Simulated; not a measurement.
Convergence test: the k-point mesh is varied and all else is held.
The run: Th (Im-3m, 1 atom in the cell), by the program, DFT, PBE, PAW with the program's default frozen-core files, scalar-relativistic; cutoff 420 eV, Fermi–Dirac smearing of 0.03 eV.
ΔE is the free energy less its value at the densest setting, 15×15×15.
Dashed lines or grey bands mark the tolerance: 1 meV/atom and 0.1 GPa.
Values: 3×3×3, 6×6×6, 8×8×8 and 15×15×15.

How do the results converge (to 1 meV/atom and 0.1 GPa)?

The free energy at the last setting but one, 8×8×8, is still more than 1 meV/atom from the densest setting's value, so the scan doesn't show it converged. It is off by +5.7 meV/atom at 3×3×3, +5 meV/atom at 6×6×6 and −3.2 meV/atom at 8×8×8. The pressure at the last setting but one, 8×8×8, is still more than 0.1 GPa from the densest setting's value, so the scan doesn't show it converged. It is −6.3 GPa at 3×3×3, −2.5 GPa at 6×6×6, −4.3 GPa at 8×8×8 and −3.3 GPa at 15×15×15. The energy doesn't approach its limit from one side: k-point sampling isn't variational.

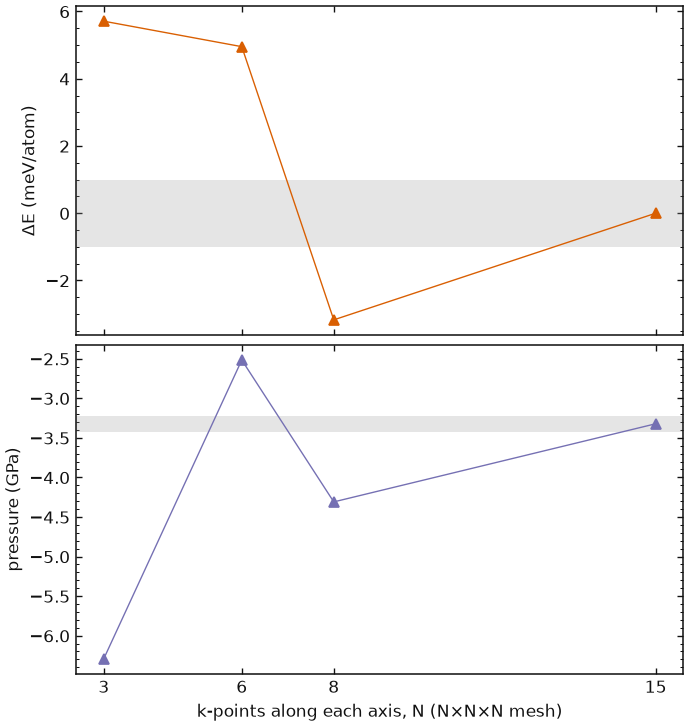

Run times: 4 timed runs behind this needed 1.6 to 3.1 s of wall time each, on one thread (processor not recorded). The program was a development build.
